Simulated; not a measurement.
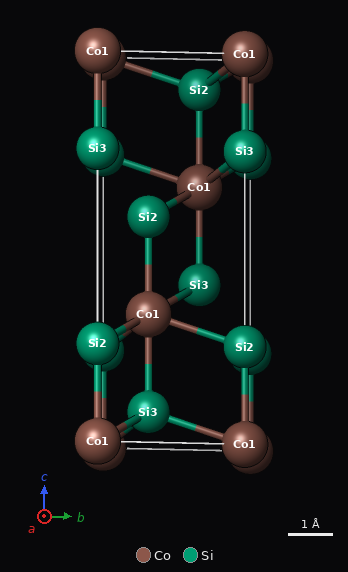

This is the input geometry for a relaxation of a crystal of CoSi2 (set up in R-3m). The picture is a ball-and-stick view of the conventional cell (3 times the calculation's cell), seen from a free direction. Lengths and directions refer to the drawn axes.

Case: film's bulk on the substrate's plane, third vector and atoms relaxed.

These are results of an electronic-structure code, DFT PBE, scalar-relativistic, plane waves, PAW, not measurements.

Input file:
```yaml
crystal:
  lattice:
    - [3.8677060746, 0.0, 0.0]
    - [-1.9338530373, 3.349531715, 0.0]
    - [-1.9338530373, 1.1165105717, 3.0200771098]
  atoms:
    - { symbol: Co, position: [0.0, 0.0, 0.0] }
    - { symbol: Si, position: [0.25, 0.75, 0.75] }
    - { symbol: Si, position: [0.75, 0.25, 0.25] }
basis:
  ecutwfc: 420
kpoints:
  mp_grid: { grid: [9, 9, 11] }
hamiltonian:
  xc: pbe
scf:
  occupations: { method: gaussian, width: 0.1 }
output:
  forces: true
  stress: true
  eigenvalues: true
relax:
  adjacent_minimum: "off"
  f_tol: 0.01
  max_steps: 50
  cell: { fix: [a, b, gamma], stress_tol: 0.1 }
```

Command:
```bash
dft run input.yaml --threads 4 --pin off --max-ram 10240MiB --backend cpu --events-out ev --progress --plain --runs-dir out
```

Q: Where does the relaxation end?

A: The largest moves relative to the cell, 0.029 Å, are those of Si2 and Si3. Si3 goes along −c. Co stays in place. The drawn cell changes as follows: a = b unchanged at 3.868 Å, c 9.060 → 9.156 Å (+1.1 %); the volume changes by +1.1 %. Some distances before and after: Co1–Si2 2.265 → 2.318 Å, Co1–Si2 (another image) 2.357 → 2.350 Å. The space group, which depends on the tolerance, stays R-3m (No. 166). After 3 accepted moves (4 points after the start) the energy has fallen by 21.4 meV per cell of the calculation. The largest force component goes from 0.45 to 0.0011 eV/Å. The pressure goes from −2.35 to −4.42 GPa. The SCF was repeated once at an unchanged geometry on a basis and grid sized afresh for the cell, which shifted the energy by 0.2 meV per cell of the calculation at most. Cost: 13 s on 4 threads of Intel(R) Xeon(R) Platinum 8488C (Sapphire Rapids), with other jobs on the host, peak memory 0.55 GiB.

After the run, drawn alike:

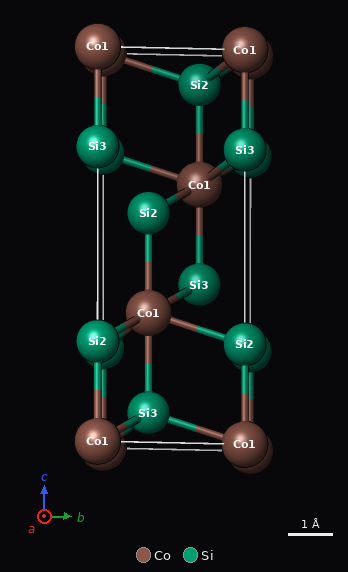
